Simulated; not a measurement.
# HfS$_{2}$: what the fields show

Input file:

```
crystal:
  lattice:
    - [3.5559471974, 0.0, 0.0]
    - [-1.7779735987, 3.0795406075, 0.0]
    - [0.0, 0.0, 5.6805292162]
  atoms:
    - { symbol: Hf, position: [0.0, 0.0, 0.0] }
    - { symbol: S, position: [0.6666666667, 0.3333333333, 0.7454257779] }
    - { symbol: S, position: [0.3333333333, 0.6666666667, 0.2545742221] }
basis:
  ecutwfc: 420
kpoints:
  mp_grid: { grid: [12, 12, 6] }
hamiltonian:
  xc: lda
scf:
  occupations: { method: fixed }
output:
  forces: true
  stress: true
  eigenvalues: true
  write_density: true
  write_potential: true
  elf: true
  volumetric_format: npy
relax:
  adjacent_minimum: "off"
  f_tol: 0.001
  max_steps: 60
  cell: { stress_tol: 0.02, p_target: 12.0 }
```

Launched as:

```sh
dft run input.yaml --threads 1 --pin off --max-ram 3072MiB --backend cpu --events-out ev --progress --plain --runs-dir out
```

Below, planes, directions and counts refer to the conventional cell (a = 3.40 Å, b = 3.40 Å, c = 5.22 Å, α = 90.00°, β = 90.00°, γ = 120.00°).

The fields are those of the relaxed geometry.

Space group P-3m1; a cell that goes back to a database of computed crystals (as listed there, or changed since), not necessarily the ambient phase; computed pressure about 12 GPa in this cell.

All numbers below come from DFT LDA, scalar-relativistic, plane waves, PAW.

The density is the valence pseudo-density of a PAW calculation; it isn't the true density close to the nuclei.

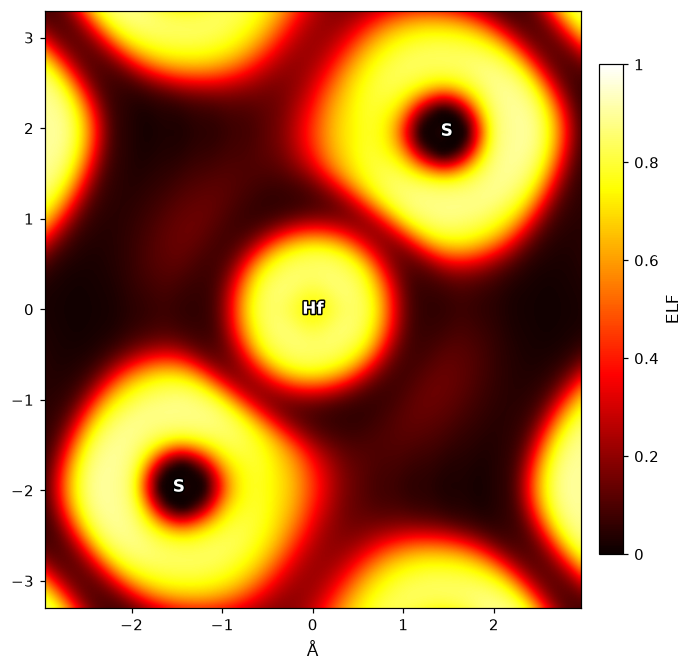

Figure 1. Electron localisation function on the (110) plane of the conventional cell.

Describe what can be read from this map.

The section cuts through Hf and S sites.
Hf–S (2.46 Å): the ELF peaks at about 0.85 in the valence shell of S, 0.8 Å from its nucleus, and is about 0.35 at the midpoint.
The features right at Hf lie inside the PAW spheres, where the map follows smoothed inner orbitals and isn't to be read closely.

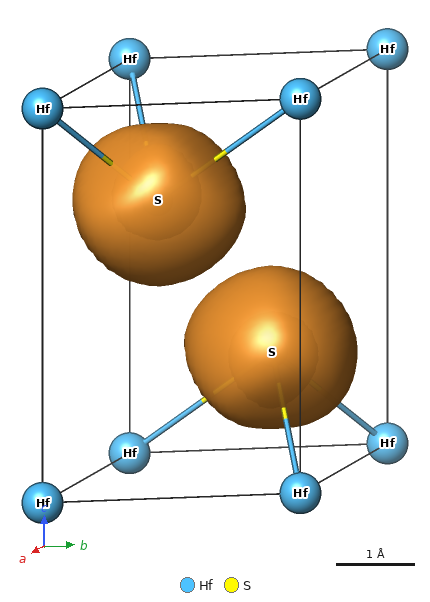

Figure 2. Isosurface of the electron localisation function at 0.75 (orange), seen slightly off an axis. Only the valence region is drawn (cores and ρ < 0.01 e/Å³ removed). Sticks mark near contacts.

Describe the localisation domains.

At this value the surface marks out two regions wrapped around S (the valence shell of each), counted in one cell of 3 atoms. Regions shared between cells count once.

Does the calculation make it a metal, or give it a gap?

It is metallic or semimetallic at this level of theory: no gap opens.

Timing: the LDA cell relaxation behind this (3 atoms in its input) took 1.7 min (wall time) on one thread of Arm Neoverse N1, with a peak memory of 0.41 GiB. The host was shared, and the program was a development build.
